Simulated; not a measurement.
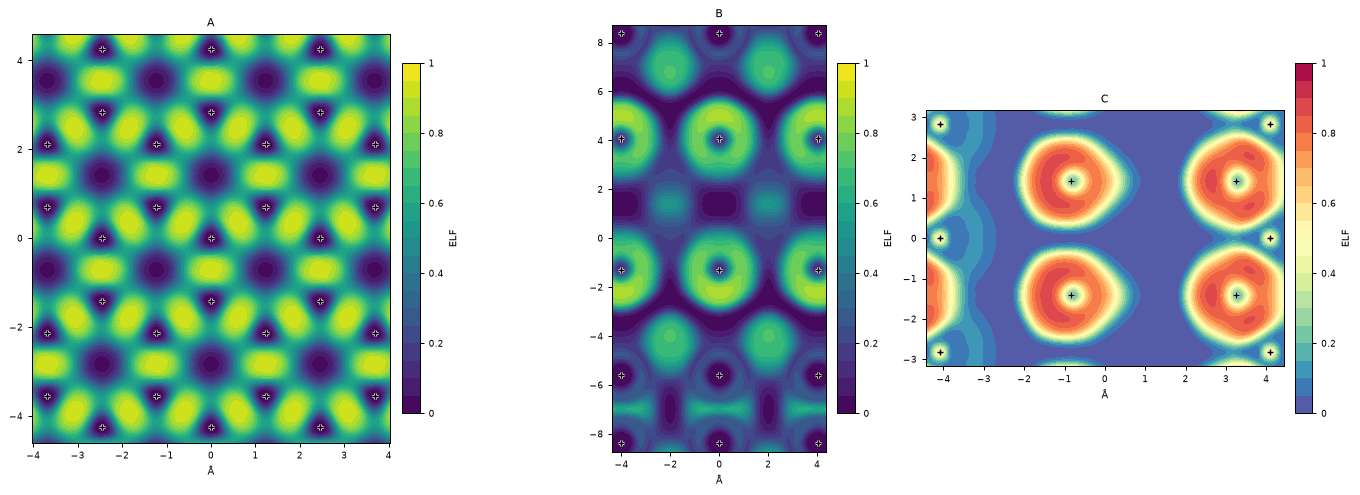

The ELF of 3 systems, each on a plane through atoms (crosses mark nuclei in the plane).

Computed with an electronic-structure code, DFT r2SCAN, scalar-relativistic, plane waves, PAW.

System 1: SiO2, the (11̄0) plane of the calculation cell. Space group P4₂/nmc; a cell that goes back to a database of computed crystals (as listed there, or changed since), not necessarily the ambient phase.

System 2: C, the (001) plane of the conventional cell. Space group Fmmm.

```cif
data_structure
_symmetry_space_group_name_H-M 'P 1'
_symmetry_Int_Tables_number 1
_cell_length_a 2.4560
_cell_length_b 4.2540
_cell_length_c 6.6960
_cell_angle_alpha 90.000
_cell_angle_beta 90.000
_cell_angle_gamma 90.000
_cell_volume 69.96
loop_
_atom_site_label
_atom_site_type_symbol
_atom_site_fract_x
_atom_site_fract_y
_atom_site_fract_z
_atom_site_occupancy
C1 C 0.00000 0.16667 0.00000 1
C2 C 0.50000 0.66667 0.00000 1
C3 C 0.50000 0.16667 0.50000 1
C4 C 0.00000 0.66667 0.50000 1
C5 C 0.50000 0.33333 0.00000 1
C6 C 0.00000 0.83333 0.00000 1
C7 C 0.00000 0.33333 0.50000 1
C8 C 0.50000 0.83333 0.50000 1
```

System 3: InSe, the (010) plane of the conventional cell. Space group P6₃/mmc.

```
In Se
1.0
     4.03177    0.00000    0.00000
    -2.01589    3.49162    0.00000
     0.00000    0.00000   16.76237
In Se
4 4
Direct
  0.33333 0.66667 0.16666
  0.66667 0.33333 0.66666
  0.33333 0.66667 0.33334
  0.66667 0.33333 0.83334
  0.33333 0.66667 0.58987
  0.66667 0.33333 0.08987
  0.33333 0.66667 0.91013
  0.66667 0.33333 0.41013
```

Q: Match each panel to its system.

A: Panel A is system 2, C: the plane holds C. C–C (1.42 Å): the ELF peaks at about 0.95 between the atoms, as expected for a covalent bond. Panel B is system 3, InSe: the plane holds In and Se. In–In (2.79 Å): the ELF reaches about 0.60 near the midpoint. Panel C is system 1, SiO2: the plane holds Si and O. Si–O (1.64 Å): the ELF peaks at about 0.85 between the atoms; a polar covalent bond.

Wall-clock times: r2SCAN cell relaxation (12 atoms), 25 s on 2 threads; r2SCAN single point (2 runs, 2 to 8 atoms), 13 s to 3 min each on 1 to 2 threads. They ran on Arm Neoverse V2. Launch command of the longest: `dft run input.yaml --threads 2 --pin off --max-ram 5120MiB --backend cpu --events-out ev --progress --plain --runs-dir out`. Each time covers all that its run computed. The hosts were shared with other jobs. The program was a development build.
